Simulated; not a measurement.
**Ba$_{2}$CaOsO$_{6}$: density, localisation and related maps**

```cif
data_structure
_symmetry_space_group_name_H-M 'P 1'
_symmetry_Int_Tables_number 1
_cell_length_a 8.4261
_cell_length_b 8.4261
_cell_length_c 8.4261
_cell_angle_alpha 90.000
_cell_angle_beta 90.000
_cell_angle_gamma 90.000
_cell_volume 598.25
loop_
_atom_site_label
_atom_site_type_symbol
_atom_site_fract_x
_atom_site_fract_y
_atom_site_fract_z
_atom_site_occupancy
Ba1 Ba 0.25000 0.25000 0.25000 1
Ba2 Ba 0.75000 0.75000 0.25000 1
Ba3 Ba 0.75000 0.25000 0.75000 1
Ba4 Ba 0.25000 0.75000 0.75000 1
Ba5 Ba 0.75000 0.25000 0.25000 1
Ba6 Ba 0.25000 0.75000 0.25000 1
Ba7 Ba 0.25000 0.25000 0.75000 1
Ba8 Ba 0.75000 0.75000 0.75000 1
Ca1 Ca 0.50000 0.00000 0.00000 1
Ca2 Ca 0.00000 0.50000 0.00000 1
Ca3 Ca 0.00000 0.00000 0.50000 1
Ca4 Ca 0.50000 0.50000 0.50000 1
Os1 Os 0.00000 0.00000 0.00000 1
Os2 Os 0.50000 0.50000 0.00000 1
Os3 Os 0.50000 0.00000 0.50000 1
Os4 Os 0.00000 0.50000 0.50000 1
O1 O 0.22955 0.00000 0.00000 1
O2 O 0.72955 0.50000 0.00000 1
O3 O 0.72955 0.00000 0.50000 1
O4 O 0.22955 0.50000 0.50000 1
O5 O 0.00000 0.22955 0.00000 1
O6 O 0.50000 0.72955 0.00000 1
O7 O 0.50000 0.22955 0.50000 1
O8 O 0.00000 0.72955 0.50000 1
O9 O 0.77045 0.00000 0.00000 1
O10 O 0.27045 0.50000 0.00000 1
O11 O 0.27045 0.00000 0.50000 1
O12 O 0.77045 0.50000 0.50000 1
O13 O 0.50000 0.27045 0.00000 1
O14 O 0.00000 0.77045 0.00000 1
O15 O 0.00000 0.27045 0.50000 1
O16 O 0.50000 0.77045 0.50000 1
O17 O 0.00000 0.00000 0.22955 1
O18 O 0.50000 0.50000 0.22955 1
O19 O 0.50000 0.00000 0.72955 1
O20 O 0.00000 0.50000 0.72955 1
O21 O 0.50000 0.00000 0.27045 1
O22 O 0.00000 0.50000 0.27045 1
O23 O 0.00000 0.00000 0.77045 1
O24 O 0.50000 0.50000 0.77045 1
```

Space group Fm-3m; spin-polarised.

Level of theory: DFT PBE, scalar-relativistic, plane waves, PAW.

Core electrons are frozen (PAW), and the valence fields are smoothed inside the atomic spheres.

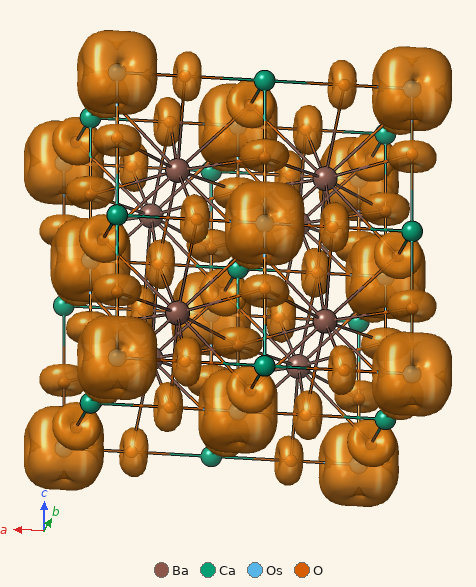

Figure 1. Isosurface of the magnetisation density (up minus down) at +0.03 e/Å³ (orange), seen at an oblique angle. Sticks mark near contacts.

Which atoms carry the moments, and with what signs?

The spin density sits on Os: +0.8 μB (×4) in one cell of 40 atoms, with smaller moments on O (up to +0.07 μB): parallel moments, as they must be, since the calculation's own cell holds one magnetic site. The cell of the calculation (10 atoms) carries 2.0 μB of net spin moment.

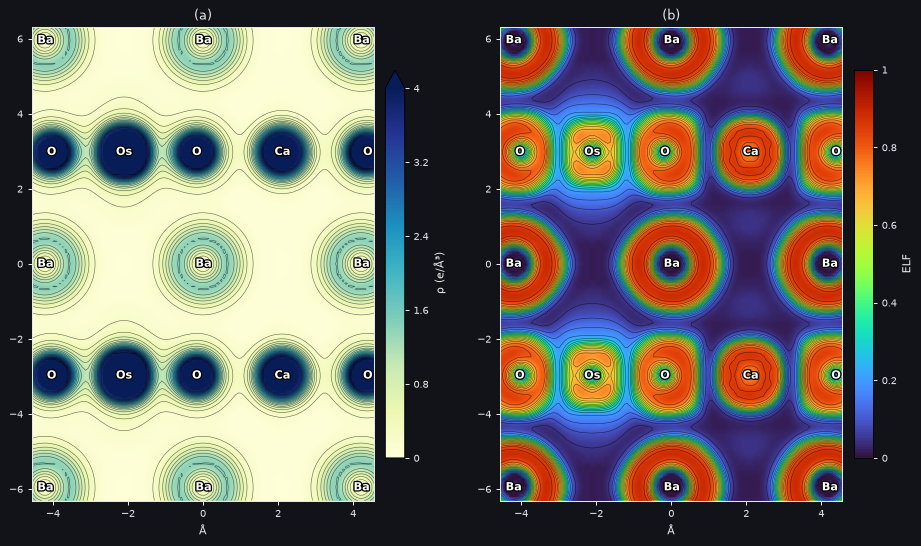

Figure 2. (a) valence charge density (pseudo); (b) electron localisation function on the (011) plane of the conventional cell.

What does the map show?

- The section cuts through Ba, Ca, Os and O sites.
- Os–O (1.93 Å): ρ at the midpoint is about 1.1 e/Å³; the ELF peaks at about 0.80 in the valence shell of O, 0.6 Å from its nucleus, and is about 0.25 at the midpoint; no localised pair shows between them.
- Ca–O (2.28 Å): ρ is about 0.31 e/Å³ halfway; the ELF is about 0.10 at the midpoint: no shared electron pair shows on this line.
- Ba–O (2.98 Å): ρ at the midpoint is about 0.14 e/Å³; the ELF is about 0.10 at the midpoint: no localised pair shows between them.
- Between the atoms the lowest density in this plane is 0.03 e/Å³.
- The features right at Ba, Ca and Os lie inside the PAW spheres, where the map follows smoothed inner orbitals and isn't to be read closely.

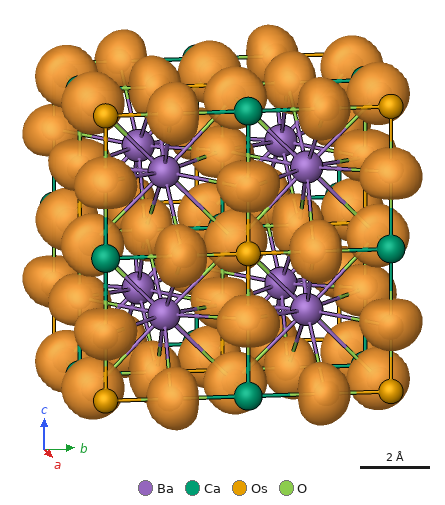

Figure 3. Isosurface of the electron localisation function at 0.7 (orange), seen slightly off an axis. Only the valence region is drawn (cores and ρ < 0.01 e/Å³ removed). Sticks mark near contacts.

What do the ELF domains correspond to?

The surface consists of 24 regions wrapped around O (the valence shell of each), counted in one cell of 40 atoms. Regions shared between cells count once.

What Bader charges does the calculation give?

Electrons move from Ba, Ca and Os towards O. Bader charges: Ba +1.56, Ca +1.53, Os +2.41 and O −1.17 e.

Does the calculation make it a metal, or give it a gap?

It has no gap at the Fermi level in this calculation; for some compounds with open d or f shells that is a failure of the functional, or of the magnetic order tried, and not a property.

Cost: the run behind this (10 atoms in its input, 3 SCF iterations) took 2 min of wall time on 2 threads of Arm Neoverse V2, with a peak memory of 0.97 GiB. Launch command: `dft run input.yaml --threads 2 --pin off --max-ram 5120MiB --backend cpu --events-out ev --progress --plain --runs-dir out`. The host was shared, so the time is rough. The program was a development build.
